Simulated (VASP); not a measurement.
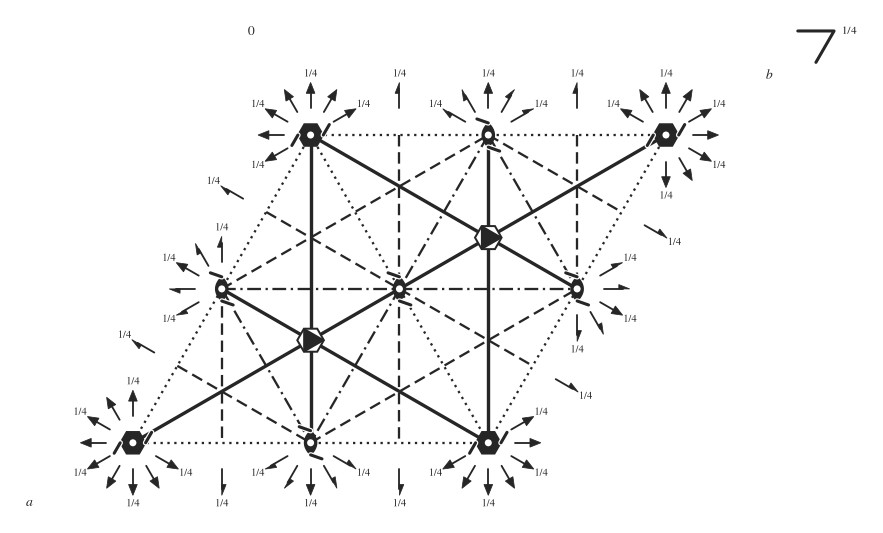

Symmetry elements of a space group, projected down c, computed from the operations of a computed or model structure of composition TiH.

Symbols follow the International Tables: origin at the upper left, the third axis towards the viewer; heavy, dashed, dotted, dash-dotted and dash-dot-dot lines are mirror, in-plane glide, out-of-plane glide, diagonal (n; with arrows d) and double (e) glide planes seen edge on; arrows at the rim are 2 (full head) and 2₁ (half head) axes in the plane; the corner sign is a plane parallel to the page; fractions are heights. Handed screw axes carry their printed symbol instead of tails.

**Which space group is it?**

No. 194, P6_3/mmc; primitive hexagonal, point group 6/mmm, 24 general positions a cell.

**List the elements shown.**

−6 axes along c at (1/3, 2/3), (2/3, 1/3); 6₃ axes along c at (0, 0); 2₁ axes along c at (0, 1/2), (1/2, 0), (1/2, 1/2); inversion centres at (0, 0), (0, 1/2), (1/2, 0), (1/2, 1/2); mirror planes holding c and [1 2 0] or [2 1 0] or [−1 1 0]; in-plane glide planes holding c and [1 2 0] or [2 1 0] or [−1 1 0]; c glide planes normal to a*, at x = 0; n glide planes normal to a*, at x = 1/2; c glide planes normal to b*, at y = 0; n glide planes normal to b*, at y = 1/2; c glide planes holding c and [1 1 0]; diagonal glide planes holding c and [1 1 0]; a mirror plane normal to c at height 1/4; 2 axes along [1 1 0] at height 0; 2 axes along [1 2 0] at height 1/4; 2 axes along [2 1 0] at height 1/4; 2 axes along [−1 1 0] at height 1/4; 2 axes along a at height 0; 2 axes along b at height 0; 2₁ axes along [1 1 0] at height 0; 2₁ axes along [1 2 0] at height 1/4; 2₁ axes along [2 1 0] at height 1/4; 2₁ axes along [−1 1 0] at height 1/4; 2₁ axes along a at height 0; 2₁ axes along b at height 0. Heights repeat every half period; positions are (a, b) fractions, modulo 1.

Time and hardware: the PBE single point behind this (4 atoms in its input) took 34 s of wall time on one MPI rank of Intel Xeon Platinum 8259CL (Skylake/Cascade Lake). Command: `mpirun -np 1 vasp_std > vasp.out`. The host was shared with other jobs.
